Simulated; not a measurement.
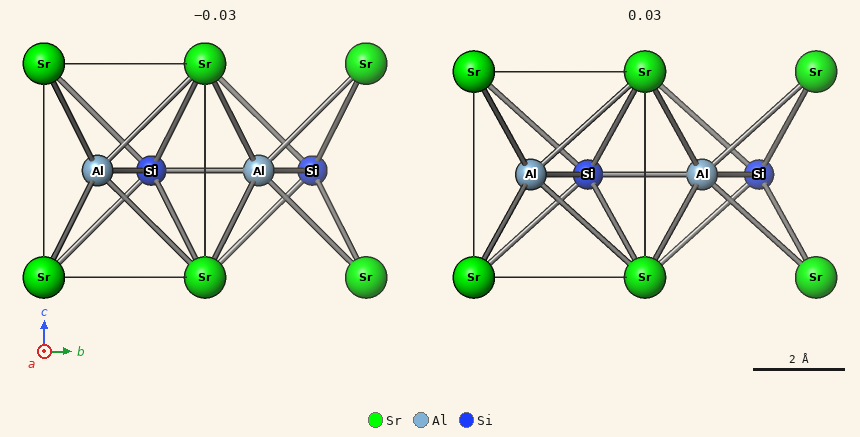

Crystalline SrAlSi (set up in P-6m2), under biaxial strain in the a–b plane (c relaxed, atoms fixed by symmetry), with energies (extrapolated to zero smearing) counted from the relaxed crystal, which is the row at zero. The picture shows the first and the last member. The picture is a ball-and-stick view of the cell of the calculation, repeated 1 × 2 × 1 with one cell outlined, seen along the a axis.

Computed with an electronic-structure code: DFT PBEsol, scalar-relativistic, plane waves, PAW. Settings: plane-wave cutoff 420 eV; k-point mesh 12 × 12 × 10; occupations gaussian; smearing width 0.1 eV; no spin polarisation; force threshold 0.008 eV/Å.

```
strain  energy (meV/atom)  a (Å)  c (Å)
 −0.03              25.81  4.115  4.728
 −0.02              11.19  4.157  4.697
 −0.01               2.78  4.199  4.667
   0.0               0.00  4.242  4.636
  0.01                  ?      ?      ?
  0.02               9.55  4.327  4.580
  0.03              21.16  4.369  4.552
```

Estimate the missing row from the others, and compare with the calculation.

Answer. A parabola through three neighbouring rows (0.0, 0.02, 0.03) gives, with Lagrange weights, (0.3333)(0.00) + (1.0000)(9.55) + (−0.3333)(21.16) = 2.50 meV/atom. The calculation gives 2.37 meV/atom (a = 4.284 Å, c = 4.608 Å). The estimate is 0.13 meV/atom too high. From the first member to the last: Al–Si 2.376 → 2.522 Å, Al–Sr 3.351 → 3.398 Å, Si–Sr 3.351 → 3.398 Å.

The whole series:

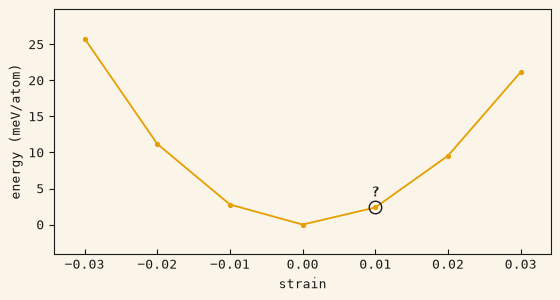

Wall-clock times with 3 atoms in the input, where recorded: PBEsol single point, 9.7 s; PBEsol cell relaxation (6 runs), 49 to 68 s each. They ran on one thread (processor not recorded). This isn't a like-for-like benchmark. The program was a development build.
